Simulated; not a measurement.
## Density-of-states calculation of BaGd2NiO5 (part 2 of 3)

Continued. System: BaGd2NiO5 (disordered cell, 18 atoms in the cell). Method: DFT PBEsol, scalar-relativistic, plane waves, PAW, spin-polarised; cutoff 420 eV, 2×2×2 k-mesh, Gaussian smearing of 0.05 eV, collinear spins. The structure derives from an entry of the Crystallography Open Database. It belongs to a series of runs on one base structure; here: the glass on a finer mesh.

Geometry of the input (Å; fractional positions):
```
6.7407  0.0000  0.0000
0.0000  6.7407  0.0000
0.0000  0.0000  6.7407
Ba 0.8284  0.5553  0.0117
Ba 0.8518  0.1746  0.5949
Gd 0.7314  0.0439  0.0618
Gd 0.2005  0.8958  0.1894
Gd 0.6731  0.7261  0.4976
Gd 0.2678  0.3541  0.8900
Ni 0.1085  0.5390  0.4465
Ni 0.2522  0.8288  0.6446
O  1.0270  0.4953  0.7013
O  0.5087  0.9207  0.2748
O  0.2301  0.0719  0.6999
O  0.9062  0.8996  0.3307
O  0.1899  0.5753  0.1638
O  0.5882  0.2978  0.9158
O  0.0432  0.1645  1.0345
O  0.7217  0.8576  0.7999
O  0.3563  0.6029  0.5533
O  0.8450  0.4765  0.3765
```

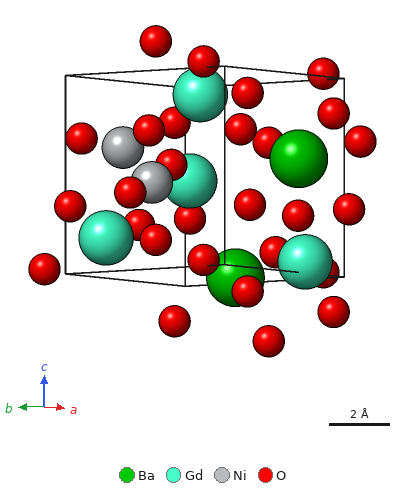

Figure 1. The input geometry (spheres-only view of the cell of the calculation, seen at an oblique angle; bonded neighbours outside the cell are drawn too). An atom can appear more than once, as a periodic image.

**Output, continued**
```
  k-point 0 ↑: bands = ["-93.3115", "-93.0811", "-54.2625", "-54.1751", "-54.1599", "-53.4736", "-53.2742", "-53.1170", "-34.2238", "-34.0902", "-34.0467", "-33.8885", "-16.6259", "-16.3812", "-12.5339", "-12.2869", "-12.2414", "-12.1395", "-12.0683", "-11.9310", "-11.8453", "-11.7624", "-11.7442", "-11.7309", "-11.5268", "-11.4008", "-8.7073", "-7.8907", "-7.7379", "-7.5320", "-7.3599", "-7.0923", "-6.8130", "-6.7648", "-6.5289", "-6.1998", "-2.0243", "-1.9684", "-1.8806", "-1.7701",
      "-1.6244", "-1.1929", "3.8626", "4.1027", "4.5340", "4.7238", "5.0764", "5.2825", "5.3380", "5.4075", "5.4622", "5.6136", "5.6669", "5.7363", "5.8466", "5.8765", "5.9354", "5.9993", "6.0664", "6.0928", "6.1278", "6.1524", "6.1958", "6.2114", "6.2624", "6.2922", "6.3209", "6.3600", "6.3833", "6.3997", "6.4273", "6.4363", "6.4541", "6.5024", "6.5247", "6.5470", "6.5702", "6.5855", "6.6006", "6.6260",
      "6.6274", "6.6695", "6.6902", "6.7718", "6.8391", "6.9204", "7.0431", "7.0695", "7.1503", "7.2144", "7.3227", "7.3965", "7.4394", "7.5193", "7.6503", "7.6709", "7.7904", "7.9194", "7.9837", "8.1172", "8.2992", "8.4519", "8.7535", "8.7906", "8.8925", "9.0266", "9.1632", "9.6758", "9.9521", "10.8156", "11.5158", "12.6796", "12.8988", "13.0245", "13.1632", "13.3602", "13.4798", "13.7036", "13.8578", "13.9845",
      "14.2016", "14.5028", "14.5946", "14.8880", "14.9766", "15.0451", "15.2005", "15.5097", "15.5987", "15.7163", "15.8002", "16.1558", "16.3953", "16.4489", "16.5202", "16.6900", "16.8994", "17.1868", "17.3376", "17.5410", "17.8469", "18.0327", "18.0544", "18.4429", "18.4639", "18.7717", "18.8012", "18.8816", "18.9714", "19.0225", "19.0829", "19.1894", "19.2156", "19.3625", "19.4526", "19.4647", "19.5320", "19.5659", "19.6737", "19.7831",
      "19.9155", "19.9599", "20.2385", "20.6311", "20.7316", "21.0181", "21.1534", "21.2652", "21.5870", "21.7638", "22.3866", "22.7261", "22.8885", "22.9919", "23.3793", "23.4390", "24.0528", "24.1069", "24.5511", "24.6991", "25.0363", "25.1215", "25.4358", "25.4806", "25.6141", "26.0412", "26.1940", "26.3064", "26.6252", "26.8092", "26.9314", "26.9689", "27.2077", "27.3047", "27.7328", "27.8355", "27.9938", "28.3021", "28.4298", "28.7113",
      "28.7940", "29.1132", "29.2367", "29.4260", "29.5723", "29.7599", "29.9939", "30.1499", "30.2723", "30.4510", "30.4541", "30.6858", "30.9182", "30.9891", "31.2548", "31.4191", "31.4821", "31.8504", "32.0918", "32.1484"]
  k-point 1 ↑: bands = ["-93.3115", "-93.0811", "-54.2625", "-54.1751", "-54.1599", "-53.4736", "-53.2742", "-53.1170", "-34.2238", "-34.0902", "-34.0465", "-33.8886", "-16.6233", "-16.3890", "-12.5321", "-12.2758", "-12.2394", "-12.1194", "-12.0731", "-11.8858", "-11.8521", "-11.7995", "-11.7327", "-11.6729", "-11.6185", "-11.4056", "-8.6868", "-8.0070", "-7.7618", "-7.4912", "-7.2491", "-7.0833", "-6.7827", "-6.6926", "-6.6519", "-6.2034", "-2.1358", "-1.9928", "-1.7927", "-1.6166",
      "-1.5487", "-1.4308", "3.9079", "4.0825", "4.5690", "4.6521", "5.0802", "5.2061", "5.2755", "5.3865", "5.5142", "5.6391", "5.6878", "5.8031", "5.9165", "5.9528", "5.9690", "5.9923", "6.0236", "6.0754", "6.0987", "6.1387", "6.1498", "6.2098", "6.2572", "6.2595", "6.3269", "6.3557", "6.3823", "6.4187", "6.4265", "6.4375", "6.4612", "6.4799", "6.5089", "6.5474", "6.5596", "6.5753", "6.6030", "6.6330",
      "6.6620", "6.7145", "6.7304", "6.8149", "6.8902", "6.9724", "6.9974", "7.0845", "7.1231", "7.1755", "7.3430", "7.3831", "7.4464", "7.5234", "7.6037", "7.6518", "7.6969", "7.8702", "7.9754", "8.1526", "8.3484", "8.4938", "8.7764", "8.8015", "8.9174", "9.0043", "9.1858", "9.6622", "9.9209", "10.7697", "11.8269", "12.6633", "12.8543", "12.9418", "13.0165", "13.3049", "13.5040", "13.6208", "13.8043", "13.9672",
      "14.1843", "14.3592", "14.5412", "14.6531", "14.9006", "15.0265", "15.2775", "15.6284", "15.6968", "15.7367", "16.0534", "16.2231", "16.3410", "16.5069", "16.6890", "16.7733", "16.9835", "17.3664", "17.3802", "17.6709", "17.8569", "17.9801", "18.1563", "18.2833", "18.4819", "18.6269", "18.7502", "18.9087", "18.9929", "19.0777", "19.1048", "19.1303", "19.2634", "19.3633", "19.4027", "19.4667", "19.4867", "19.6723", "19.7043", "19.8538",
      "19.8623", "19.9849", "20.0920", "20.3172", "20.5726", "20.9069", "21.4532", "21.5175", "21.8450", "22.0377", "22.3978", "22.4707", "22.9164", "22.9248", "23.2506", "23.5377", "23.7548", "24.0848", "24.4101", "24.5623", "24.7091", "24.9694", "25.2397", "25.4236", "25.7661", "26.0037", "26.1736", "26.3824", "26.5109", "26.7469", "26.9430", "27.1432", "27.3466", "27.6079", "27.7670", "27.8697", "28.0190", "28.1679", "28.3928", "28.5390",
      "28.7063", "29.0079", "29.2333", "29.3443", "29.4771", "29.6974", "29.9385", "30.0958", "30.1538", "30.3968", "30.4880", "30.6392", "30.8687", "31.1194", "31.2335", "31.5908", "31.7146", "31.7322", "31.9097", "32.1886"]
  k-point 2 ↑: bands = ["-93.3115", "-93.0811", "-54.2625", "-54.1751", "-54.1599", "-53.4736", "-53.2742", "-53.1170", "-34.2236", "-34.0903", "-34.0467", "-33.8884", "-16.6261", "-16.3926", "-12.5297", "-12.2997", "-12.2489", "-12.1103", "-12.0365", "-11.9331", "-11.8580", "-11.7793", "-11.7489", "-11.6674", "-11.5353", "-11.4091", "-8.7037", "-7.8982", "-7.7330", "-7.6671", "-7.2925", "-7.1107", "-6.8080", "-6.7111", "-6.5652", "-6.2167", "-2.0473", "-1.9678", "-1.8584", "-1.7063",
      "-1.5299", "-1.3368", "3.9275", "4.0631", "4.5344", "4.7161", "5.1192", "5.2502", "5.2937", "5.4058", "5.4703", "5.5814", "5.6639", "5.7459", "5.8246", "5.8750", "5.9495", "5.9764", "6.0294", "6.0685", "6.1125", "6.1548", "6.1876", "6.2178", "6.2656", "6.3148", "6.3245", "6.3331", "6.3484", "6.4092", "6.4184", "6.4312", "6.4614", "6.4750", "6.4944", "6.5165", "6.5319", "6.5725", "6.6046", "6.6401",
      "6.6526", "6.6815", "6.7166", "6.7440", "6.8209", "6.9497", "7.1205", "7.1546", "7.1963", "7.2794", "7.3499", "7.3621", "7.4240", "7.4701", "7.6221", "7.6929", "7.8201", "7.9430", "8.0020", "8.0637", "8.3343", "8.4713", "8.7723", "8.8053", "8.9188", "9.0031", "9.1216", "9.6339", "10.0315", "10.8299", "12.3568", "12.5139", "12.7043", "12.9438", "13.1345", "13.2887", "13.5314", "13.6722", "13.9662", "14.1222",
      "14.2272", "14.3582", "14.5727", "14.7131", "14.9367", "15.1305", "15.3629", "15.4480", "15.6373", "15.7314", "15.7516", "15.9684", "16.2499", "16.2818", "16.7107", "16.7540", "16.8064", "17.0299", "17.2741", "17.5775", "17.7182", "17.9833", "18.2969", "18.3148", "18.4672", "18.5736", "18.6184", "18.8475", "18.8881", "19.0273", "19.1534", "19.1962", "19.2745", "19.3308", "19.3452", "19.4078", "19.6185", "19.6321", "19.6498", "19.7877",
      "19.8666", "20.0695", "20.2404", "20.5471", "20.6542", "21.0213", "21.1371", "21.4751", "21.8566", "22.0847", "22.2511", "22.5735", "22.9000", "22.9733", "23.1667", "23.6156", "23.8707", "24.0880", "24.3327", "24.6635", "24.8863", "25.1382", "25.1884", "25.4945", "25.6828", "25.9704", "26.0180", "26.4927", "26.5978", "26.8203", "27.1516", "27.4348", "27.4866", "27.6828", "27.7291", "27.9154", "28.1764", "28.2440", "28.5324", "28.5463",
      "28.8918", "28.9662", "29.2795", "29.3397", "29.4915", "29.7536", "29.9213", "29.9701", "30.0370", "30.2600", "30.5859", "30.8221", "30.9492", "31.2404", "31.3453", "31.4139", "31.5587", "31.8178", "32.0000", "32.4763"]
  k-point 7 ↓: bands = ["-94.5219", "-93.6222", "-55.9873", "-54.6905", "-54.5770", "-54.4314", "-54.4036", "-53.4738", "-31.2087", "-31.0796", "-31.0390", "-30.8847", "-16.6201", "-16.3920", "-10.9957", "-10.6620", "-10.5419", "-10.4371", "-10.3365", "-10.2531", "-9.8859", "-9.7926", "-9.7830", "-9.7269", "-9.4879", "-9.4501", "-8.5213", "-7.9757", "-7.8209", "-7.2359", "-6.9117", "-6.7465", "-6.3117", "-6.1758", "-5.9547", "-5.6181", "-2.1019", "-1.9711", "-1.8678", "-1.7991",
      "-1.5078", "-1.1450", "3.6535", "3.8630", "4.3333", "4.7393", "5.0106", "5.1712", "5.3190", "5.3873", "5.5411", "5.7278", "5.9595", "6.0117", "6.1257", "6.1807", "6.3234", "6.4578", "6.5982", "6.6840", "6.7625", "6.8222", "6.9023", "6.9764", "7.0599", "7.1172", "7.2418", "7.3713", "7.4239", "7.5237", "7.6369", "7.6835", "7.7967", "7.9662", "8.1479", "8.3431", "8.4180", "8.6641", "8.7586", "8.8866",
      "8.9635", "10.5067", "11.3580", "11.3970", "11.4400", "11.4778", "11.5124", "11.5427", "11.5709", "11.5829", "11.6109", "11.6181", "11.6237", "11.6363", "11.6642", "11.6986", "11.7101", "11.7199", "11.7276", "11.7439", "11.7519", "11.7691", "11.7829", "11.8008", "11.8412", "11.8550", "11.9185", "11.9446", "12.0303", "12.0568", "12.3676", "12.9672", "13.3448", "13.4497", "13.6974", "13.8395", "13.9516", "14.0264", "14.2994", "14.6012",
      "14.7255", "14.8502", "14.9915", "15.0903", "15.1719", "15.4474", "15.8429", "15.9930", "16.1310", "16.3356", "16.5112", "16.6519", "16.8088", "16.9308", "17.0808", "17.3258", "17.6388", "17.7207", "17.8059", "17.9075", "18.1670", "18.3819", "18.4581", "18.7164", "18.7439", "18.9548", "18.9956", "19.0074", "19.1107", "19.1606", "19.2640", "19.3087", "19.3660", "19.5264", "19.5723", "19.6049", "19.7110", "19.7810", "19.8576", "20.0057",
      "20.0935", "20.1860", "20.4833", "20.8617", "21.1503", "21.4788", "21.6454", "21.9563", "22.2291", "22.3189", "22.5036", "22.8531", "23.0256", "23.2174", "23.5268", "23.8116", "24.3081", "24.4439", "24.6069", "24.8183", "24.9587", "25.2971", "25.5196", "25.8654", "26.0554", "26.3449", "26.5346", "26.5997", "26.7550", "27.0763", "27.3621", "27.3822", "27.5557", "27.8182", "27.9818", "28.1754", "28.3987", "28.5381", "28.7177", "28.8804",
      "28.9962", "29.1174", "29.2470", "29.4026", "29.5700", "29.8872", "30.1516", "30.2603", "30.3685", "30.5878", "30.8197", "30.9615", "31.0629", "31.4825", "31.6825", "31.8000", "31.8293", "32.0106", "32.3393", "32.5011"]
--- Löwdin populations: 18 sites ---
  site symbol       q [e]    m [muB]
     0     Ba      8.0937     0.0063
     1     Ba      8.1198     0.0034
     2     Gd     17.3129     6.9681
     3     Gd     17.1704     6.9889
     4     Gd     17.2154     6.9528
     5     Gd     17.1462     6.9527
     6     Ni     17.0859    -0.2532
     7     Ni     17.2255    -1.0948
     8      O      6.8588    -0.0114
     9      O      6.6095     0.0132
    10      O      6.7348    -0.3981
    11      O      6.7113     0.0290
    12      O      6.7533     0.0103
    13      O      6.8049     0.0047
    14      O      6.6528    -0.0181
    15      O      6.7945    -0.0013
    16      O      6.7040    -0.1847
    17      O      6.8903    -0.0003
  spilling = 0.005937 (of n_electrons = 188.000000)
--- Bader charges: 18 sites ---
  site symbol  charge [e]  shift [e]    m [muB]
     0     Ba      1.4369     0.0000     0.0178
     1     Ba      1.4750     0.0000     0.0067
     2     Gd      1.9225     0.0008     6.9477
     3     Gd      1.9318     0.0004     6.9650
     4     Gd      1.9901     0.0010     6.9387
     5     Gd      2.0169     0.0008     6.9357
     6     Ni      0.9486     0.0102    -0.2609
     7     Ni      0.6514     0.0096    -1.1243
     8      O     -1.1673     0.0031    -0.0049
     9      O     -1.3186     0.0004     0.0243
    10      O     -1.0761     0.0054    -0.3524
    11      O     -1.3140     0.0006     0.0329
    12      O     -1.2392     0.0013     0.0155
    13      O     -1.3376     0.0002     0.0112
    14      O     -1.2983     0.0006    -0.0093
    15      O     -1.3250     0.0002     0.0086
    16      O     -1.0955     0.0065    -0.1519
    17      O     -1.2015     0.0024    -0.0004
  estimated error of the sums over rays = 5.0e-4 e
```

Cost: the PBEsol single point behind this (18 atoms in its input) took 45 s on 8 threads of Arm Neoverse V1, with a peak memory of 2.6 GiB. Launch command: `dft run input.yaml --threads 8 --pin off --max-ram 14336MiB --backend cpu --events-out ev --progress --plain --runs-dir out`. The host was shared with other jobs. The program was a development build.
